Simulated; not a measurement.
**LaAlO3: relaxation by PAW and LAPW**

Where does LaAlO3 settle (cell and atoms relaxed from the given volume), by PAW and LAPW? Both runs start alike, so that frozen cores can be judged against all electrons.

Method: DFT PBE, scalar-relativistic.

**1. The starting structure**

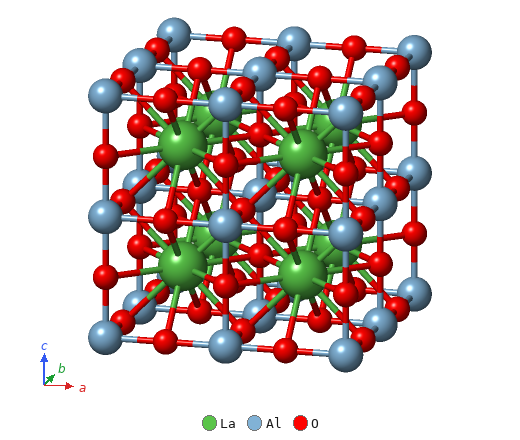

Start, viewed slightly off an axis; lanthanum green, aluminium light blue, oxygen red. 2×2×2 cells are drawn. Atoms on the faces are drawn again on the opposite ones.

As a file:

```cif
data_structure
_symmetry_space_group_name_H-M 'P 1'
_symmetry_Int_Tables_number 1
_cell_length_a 3.8159
_cell_length_b 3.8159
_cell_length_c 3.8159
_cell_angle_alpha 90.000
_cell_angle_beta 90.000
_cell_angle_gamma 90.000
_cell_volume 55.56
loop_
_atom_site_label
_atom_site_type_symbol
_atom_site_fract_x
_atom_site_fract_y
_atom_site_fract_z
_atom_site_occupancy
La1 La 0.50000 0.50000 0.50000 1
Al1 Al 0.00000 0.00000 0.00000 1
O1 O 0.50000 0.00000 0.00000 1
O2 O 0.00000 0.50000 0.00000 1
O3 O 0.00000 0.00000 0.50000 1
```

The geometry is a database entry used as it stands. It may stem from high pressure or temperature, or be incomplete, so it serves as a test cell.

Atoms are numbered in the order of the input: La1, Al2, O3, O4, O5.

**2. PAW with frozen cores**

The input, input.yaml:

```yaml
crystal:
  lattice:
    - [3.81593, 0.0, 0.0]
    - [0.0, 3.81593, 0.0]
    - [0.0, 0.0, 3.81593]
  atoms:
    - { symbol: La, position: [0.5, 0.5, 0.5] }
    - { symbol: Al, position: [0.0, 0.0, 0.0] }
    - { symbol: O, position: [0.5, 0.0, 0.0] }
    - { symbol: O, position: [0.0, 0.5, 0.0] }
    - { symbol: O, position: [0.0, 0.0, 0.5] }
kpoints:
  mp_grid: { grid: [6, 6, 6] }
scf:
  occupations: { method: fermi_dirac, width: 0.02 }
hamiltonian:
  xc: pbe
  pseudopotentials: { kind: paw }
output:
  forces: true
  stress: true
  efg: { contact_densities: true }
  write_density: true
  write_potential: true
  elf: true
  volumetric_format: npy
relax:
  f_tol: 0.005
  max_steps: 80
  cell: {}
```

The run is started by

```console
> dft run input.yaml --threads 2 --pin off --max-ram 8192MiB --backend cpu --events-out ev --progress --plain --runs-dir out
```

Output, cut to the lines that bear on the results:

```text
La: output.efg is read without spin–orbit coupling, which moves field gradients at and beside such atoms by some per cent and up to a factor of two; PAW files take it under magnetization.noncollinear and magnetization.spin_orbit
[...]
Pseudopotentials: kind: paw
Pseudopotential: La, paw, valence charge 11, recommended cutoff 420 eV (normal)
Pseudopotential: Al, paw, valence charge 3, recommended cutoff 420 eV (normal)
Pseudopotential: O, paw, valence charge 6, recommended cutoff 420 eV (normal)
Functional definition: PBE
[...]
Crystal: 5 atoms, lattice volume = 55.565 Å³
Basis set: ecut = 420 eV, 1045 PW (Γ), exchange–correlation on 54×54×54 points (8 copies of the dense FFT grid, shifted against one another)
Bands: 21, of which v1, the nominal top of the filled ones, is band 16 counted from 1 (15 counted from 0)
Symmetry: 48 space group operations
Space group: Pm-3m (ITA 221), of the structure as read, at distance tolerance 3.8e-5 Å
k-points: 20 of 216
[...]
SCF iter   1: F=—  HF=-8498.828047 eV  |F-HF|=—  |Δ(HF+E_count)|=         —  Δρ=1.40e-3  dr2=2.81e-4  ethr=1.77e-3  ⟨swp⟩=4.7  Hψ=1903  notcnv=0
[...]
relax step   1: F+E_penalty+E_count = -8498.82796043 eV  Δ(F+E_penalty+E_count) = +0.000e0 eV  max|allowed force component| = 4.023e-29 eV/Å  Δτ_max = 0.0000 Å  P = -0.524 GPa  Ω = 55.565 Å³  (6 SCF iters, dr2 threshold 1.00e-7 eV, accepted)
[...]
            electrostatic potential = -9878.330619 V   contact ρ = 2247066.389139 e/Å³
  atom   2  Al V_zz =    +0.000000   η = 0.0000   by run symmetry: forbidden
            electrostatic potential = -1235.755104 V   contact ρ = 10077.970280 e/Å³
  atom   3  O  V_zz =    +1.883804   η = 0.0000   by run symmetry: allowed
            electrostatic potential = -629.751692 V   contact ρ = 2155.776178 e/Å³
[...]
            electrostatic potential = -629.751692 V   contact ρ = 2155.776178 e/Å³
[...]
            electrostatic potential = -629.751692 V   contact ρ = 2155.776178 e/Å³
--- Band table (eV; the first three rows and the last of 20) ---
  k-point 0: bands = ["-19.2830", "-6.8053", "-4.8085", "-4.8085", "-2.8356", "-2.8356", "-2.8356", "6.8784", "6.8784", "6.8784", "9.8072", "9.8072", "9.8072", "11.0784", "11.0784", "11.0784", "14.7048", "14.7048", "15.6856", "15.9112", "15.9112"]
[...]
--- Relaxed structure (3 steps of the walk, 3 accepted, 1 SCFs on fresh bases) ---
  F+E_penalty+E_count = -8498.82863845 eV   max|allowed force component| = 8.020e-31 eV/Å   (the final SCF, on the basis selected at the relaxed cell)
  cell:  # Å, volume = 55.4184 Å³
    - [3.8125719205137982, 2.407412430484045e-34, 0.0]
    - [2.728400754548584e-34, 3.8125719205137982, 0.0]
    - [0.0, 0.0, 3.8125719205137982]
  atoms:
    - { symbol: La, position: [0.5, 0.5, 0.5] }
    - { symbol: Al, position: [-1.5351531380745187e-35, 6.413995987844962e-36, 4.205899008400256e-37] }
    - { symbol: O, position: [0.5, 1.1566222273202595e-36, -1.0514747521144085e-37] }
    - { symbol: O, position: [7.255175789563508e-36, 0.5, -1.0514747521335346e-37] }
    - { symbol: O, position: [-4.311046483618009e-36, -2.5235394050574626e-36, 0.5] }
```

Wall time 5.2 s (2 threads of Arm Neoverse V2, shared host); peak memory 0.43 GiB.

Step by step:

```tsv
step	energy from step 1 (eV/cell)	largest force component (eV/Å)	pressure (GPa)	volume (Å³)
1	0.0000	0.0000	-0.52	55.56
2	-0.0007	0.0000	-0.11	55.45
3	-0.0009	0.0000	0.00	55.42
4	-0.0007	0.0000	-0.02	55.42
```

Step 1 is the start. Step 4 repeats the geometry before on a plane-wave basis chosen anew for that cell, so the energy can jump there without any move; such jumps are left out of the energy gained.

| input's cell | before | after | change |
| --- | --- | --- | --- |
| a (Å) | 3.816 | 3.813 | -0.1 % |
| b (Å) | 3.816 | 3.813 | -0.1 % |
| c (Å) | 3.816 | 3.813 | -0.1 % |
| volume (Å³/atom) | 11.11 | 11.08 | -0.3 % |

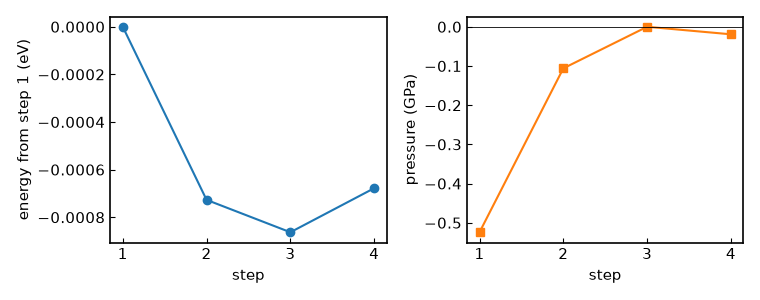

Energy and pressure along the PAW relaxation.

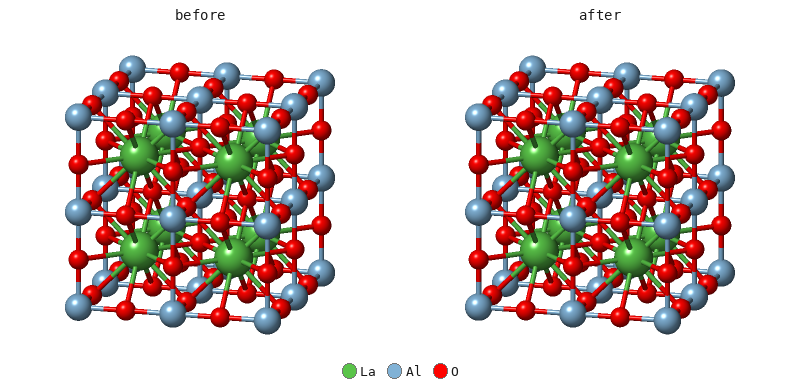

Start (left) and end (right) at the same scale.

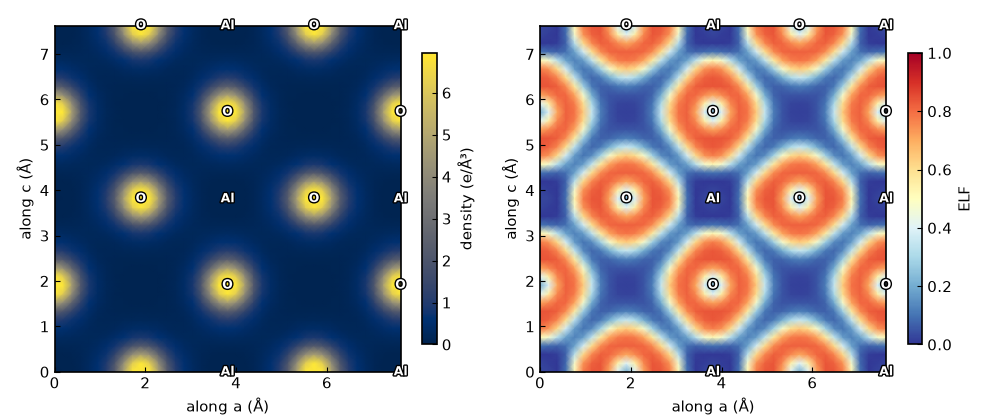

Density (left) and ELF (right) in the ac plane at y = 0.000 (fractional), which holds Al and O. Only atoms in the plane are labelled; the density scale stops at 6.95 e/Å³. Both are smooth pseudo-fields of the valence electrons: close to the nuclei they are not physical.

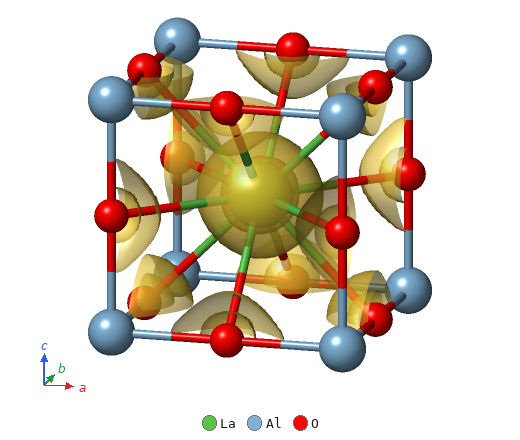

Surface of ELF = 0.78, a little under the main maxima, drawn in one cell.

Maxima of ELF outside the ion cores: 0.84 in the shell around O, 0.6 Å from O.

**3. Full-potential LAPW**

Changes to input.yaml since step 2:

```diff
@@ -17,3 +17,3 @@
   xc: pbe
-  pseudopotentials: { kind: paw }
+  pseudopotentials: { kind: all_electron, lapw: { basis_error: 0.001 } }
 output:
@@ -21,7 +21,2 @@
   stress: true
-  efg: { contact_densities: true }
-  write_density: true
-  write_potential: true
-  elf: true
-  volumetric_format: npy
 relax:
```

The run is started by

```console
> dft run input.yaml --threads 2 --pin off --max-ram 8192MiB --backend cpu --events-out ev --progress --plain --runs-dir out
```

Output, cut to the lines that bear on the results:

```text
[...]
LAPW: plane waves up to 10.420 Å⁻¹, error target 1.0e-3 eV per atom; small_component_spin mean_spin; O in spheres of 0.902 Å, 8 of its electrons in bands, Dirac shells []; Al in spheres of 0.948 Å, 11 of its electrons in bands, Dirac shells []; La in spheres of 1.118 Å, 29 of its [...]
Pseudopotentials: kind: all_electron
Pseudopotential: La, LAPW, valence charge 29, Koelling and Harmon's equation, gaussian nucleus
Pseudopotential: Al, LAPW, valence charge 11, Koelling and Harmon's equation, gaussian nucleus
Pseudopotential: O, LAPW, valence charge 8, Koelling and Harmon's equation, gaussian nucleus
[... 1 set-up line as earlier in the session ...]
[...]
Crystal: 5 atoms, lattice volume = 55.565 Å³
Basis set: ecut = 413.64212264000986 eV, 1045 PW (Γ), exchange–correlation at level 2
Bands: 39, of which v1, the nominal top of the filled ones, is band 32 counted from 1 (31 counted from 0)
[...]
--- Stress (GPa, compression-positive) ---
        0.002320      -0.000000       0.000000
       -0.000000       0.002320      -0.000000
        0.000000      -0.000000       0.002320
  P = ⅓ Tr σ = 0.0023 GPa (0.023 kbar)
--- Relaxed structure (3 steps of the walk, 3 accepted, 1 SCFs on fresh bases) ---
  F+E_penalty+E_count = -243869.79485533 eV   max|allowed force component| = 8.875e-31 eV/Å   (the final SCF, on the basis selected at the relaxed cell)
  cell:  # Å, volume = 55.4214 Å³
    - [3.812639993725195, 1.7654357823549661e-34, 0.0]
    - [1.7654357823549661e-34, 3.812639993725195, -2.527783052008247e-34]
    - [0.0, -2.527783052008247e-34, 3.812639993725195]
  atoms:
    - { symbol: La, position: [0.5, 0.5, 0.5] }
    - { symbol: Al, position: [-2.1029495042135737e-35, 4.20589900842818e-36, 2.208096979425244e-36] }
    - { symbol: O, position: [0.5, -3.6801616323694e-36, 1.156622227318008e-36] }
    - { symbol: O, position: [3.154424256331175e-36, 0.5, -4.205899008416503e-37] }
    - { symbol: O, position: [4.731636384491314e-36, -1.5772121281587506e-36, 0.5] }
```

Run time: 23 s. Hardware: 2 threads of Arm Neoverse V2, shared host; peak memory 0.43 GiB.

The steps of the relaxation:

```tsv
step	energy from step 1 (eV/cell)	largest force component (eV/Å)	pressure (GPa)	volume (Å³)
1	0.0000	0.0000	-0.49	55.56
2	-0.0002	0.0000	-0.12	55.46
3	-0.0002	0.0000	0.00	55.42
4	-0.0002	0.0000	0.00	55.42
```

Step 1 is the start. Step 4 repeats the geometry before on a plane-wave basis chosen anew for that cell, so the energy can jump there without any move; such jumps are left out of the energy gained.

| input's cell | before | after | change |
| --- | --- | --- | --- |
| a (Å) | 3.816 | 3.813 | -0.1 % |
| b (Å) | 3.816 | 3.813 | -0.1 % |
| c (Å) | 3.816 | 3.813 | -0.1 % |
| volume (Å³/atom) | 11.11 | 11.08 | -0.3 % |

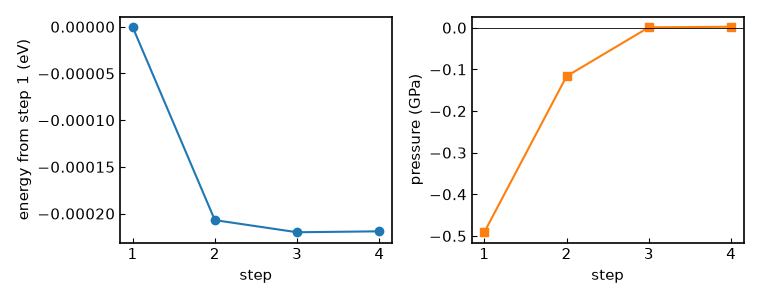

Energy and pressure along the LAPW relaxation.

**4. Results**

| quantity | value |
| --- | --- |
| PAW: cell | a = 3.813 Å, b = 3.813 Å, c = 3.813 Å, α = 90.00°, β = 90.00°, γ = 90.00° |
| PAW: volume | 11.084 Å³/atom |
| PAW: energy gained | 0.2 meV/atom |
| PAW: accepted moves | 2 |
| PAW: space group | Pm-3m → Pm-3m |
| LAPW: cell | a = 3.813 Å, b = 3.813 Å, c = 3.813 Å, α = 90.00°, β = 90.00°, γ = 90.00° |
| LAPW: volume | 11.084 Å³/atom |
| LAPW: energy gained | 0.0 meV/atom |
| LAPW: accepted moves | 2 |
| LAPW: space group | Pm-3m → Pm-3m |

By PAW the volume changes by -0.3 % in 2 moves, and the energy falls by 0.2 meV/atom. PAW's final volume lies less than 0.01 % from LAPW's, and its energy gain differs from LAPW's by +0.1 meV/atom. LAPW took about 4 times as long as PAW (23 s against 5.2 s, on a shared host and with the outputs that each input asks for).
